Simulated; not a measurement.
This input was run:

```
crystal:
  lattice:
    - [5.0100758044, 0.0, 0.0]
    - [-2.5050379022, 4.3388529215, 0.0]
    - [0.0, 0.0, 4.0407721551]
  atoms:
    - { symbol: Al, position: [0.6666666667, 0.3333333333, 0.25] }
    - { symbol: Al, position: [0.3333333333, 0.6666666667, 0.75] }
    - { symbol: Ni, position: [0.328670746, 0.164335373, 0.75], spin: -0.36 }
    - { symbol: Ni, position: [0.835664627, 0.164335373, 0.75], spin: -0.36 }
    - { symbol: Ni, position: [0.835664627, 0.671329254, 0.75], spin: -0.36 }
    - { symbol: Ni, position: [0.671329254, 0.835664627, 0.25], spin: -0.36 }
    - { symbol: Ni, position: [0.164335373, 0.835664627, 0.25], spin: -0.36 }
    - { symbol: Ni, position: [0.164335373, 0.328670746, 0.25], spin: -0.36 }
basis:
  ecutwfc: 500
kpoints:
  mp_grid: { grid: [12, 12, 10] }
  band_path:
    path:
      - [[0.0, 0.0, 0.0], [0.5, 0.0, 0.0], [0.33333333, 0.33333333, 0.0], [0.0, 0.0, 0.0], [0.0, 0.0, 0.5], [0.5, 0.0, 0.5], [0.33333333, 0.33333333, 0.5], [0.0, 0.0, 0.5]]
      - [[0.5, 0.0, 0.5], [0.5, 0.0, 0.0]]
      - [[0.33333333, 0.33333333, 0.5], [0.33333333, 0.33333333, 0.0]]
    npoints: 14
hamiltonian:
  xc: r2scan
scf:
  occupations: { method: gaussian, width: 0.1 }
  n_extra_bands: 20
output:
  forces: true
  stress: true
  eigenvalues: true
  populations: true
  dos: { projected: true, de: 0.02, nscf_kmesh: { grid: [18, 18, 15] } }
  bader: true
  write_density: true
  write_potential: true
  elf: true
  volumetric_format: npy
magnetization:
  spin_polarized: true
checkpoint:
  read: start.run
  write: ck
  compress: false
  write_wavefunctions: false
  write_every: 100000
```

Launched with:
```bash
dft run input.yaml --threads 2 --pin off --max-ram 5120MiB --backend cpu --events-out ev --progress --plain --runs-dir out
```

Predict the main features of the band structure. The path is Γ–M–K–Γ–A–L–H–A|L–M|H–K.

A metal: bands cross the Fermi level along this path. Bands cross the Fermi level on every line of the path. At A the nearest levels lie 0.45 eV below and 0.06 eV above the Fermi level.

The run may have settled in a state above the lowest, so this need not be the ground state.

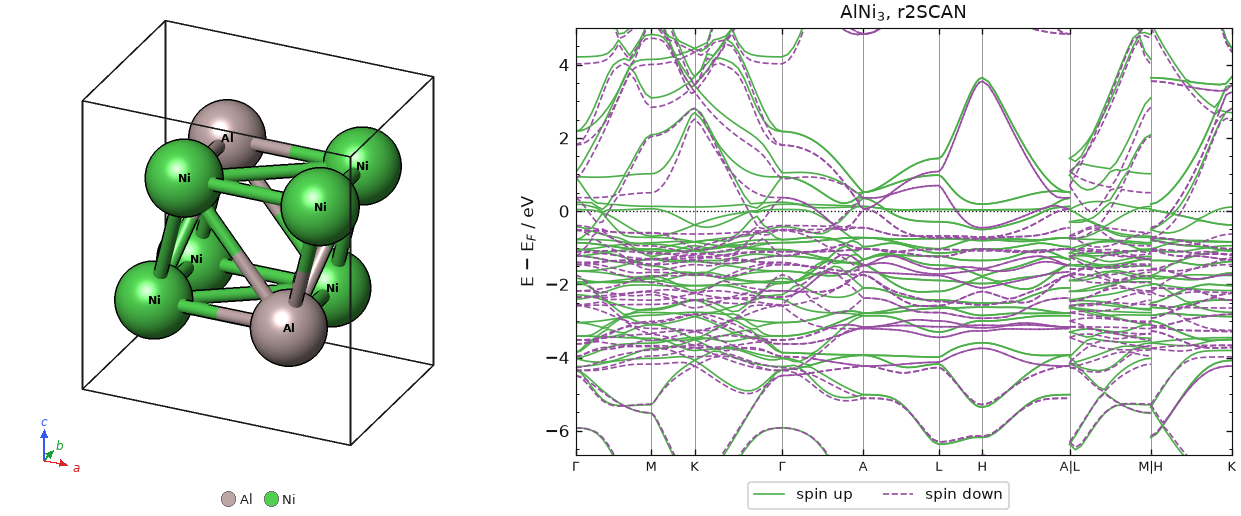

Band structure, beside the structure. Energies are counted from the Fermi level.

The calculation behind this (8 atoms in its input, 3 SCF iterations) took 3.4 min of wall time on 2 threads of virtual AMD Turin (Zen 5), with a peak memory of 2.3 GiB. The host was shared with other jobs. The program was a development build.
